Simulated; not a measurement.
System: TiO₂ (space group C2/c).

Calculation: all-electron LAPW DFT, no spin polarisation; energies at scaled volumes of the given cell, shape and fractions fixed, counted from the fit's minimum, third-order Birch-Murnaghan fit. All runs: no spin polarisation.

```
       setting                                   value
        k mesh                                   8×8×6
   occupations                             Fermi–Dirac
smearing width                                 0.05 eV
    potentials  all electron LAPW, scalar relativistic
```

Describe the result: the pressure against volume, with one curve for each functional. The cases: PBEsol; LDA.

The fitted equilibrium volumes, smallest first, are LDA 11.016, PBEsol 11.288 Å³/atom. The fitted bulk moduli, smallest first, are PBEsol 222.1, LDA 238.0 GPa. For PBEsol, the pressure falls from 5.87 GPa at volume 11.01 Å³/atom to −17.22 GPa at 12.41 Å³/atom, and changes sign near 11.29 Å³/atom. For LDA, the pressure falls from 0.17 GPa at volume 11.01 Å³/atom to −21.99 GPa at 12.41 Å³/atom, and changes sign near 11.02 Å³/atom.

PBEsol:
```
volume (Å³/atom)  pressure (GPa)
           11.01            5.87
           11.24            0.90
           11.48           -3.56
           11.71           -7.55
           11.94          -11.14
           12.18          -14.35
           12.41          -17.22
```

LDA:
```
volume (Å³/atom)  pressure (GPa)
           11.01            0.17
           11.24           -4.63
           11.48           -8.92
           11.71          -12.76
           11.94          -16.19
           12.18          -19.25
           12.41          -21.99
```

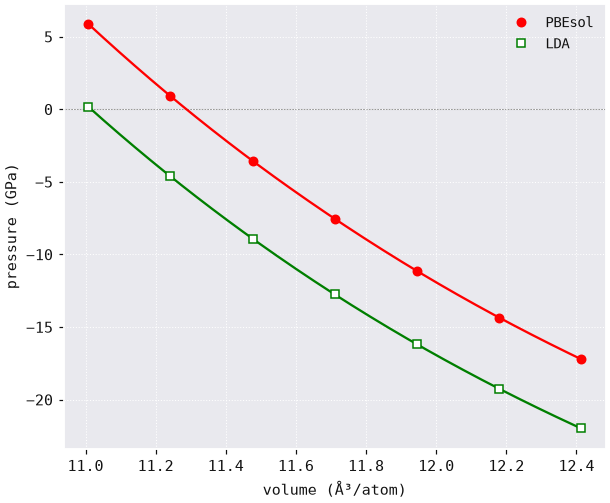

Limits of the calculation: the fit and the printed pressures may not fully agree, or the minimum may lie near the end of the range (LDA); the atomic fractions, and in a volume scan the shape, are frozen while scaling, which makes layered, chain and framework solids too stiff.

Wall times with 6 atoms in the input: PBEsol equation of state, 5.4 min; LDA equation of state, 5.7 min. They ran on 4 threads of Intel Xeon at 2.7 GHz. This isn't a like-for-like benchmark. The hosts were shared with other jobs. The program was a development build.
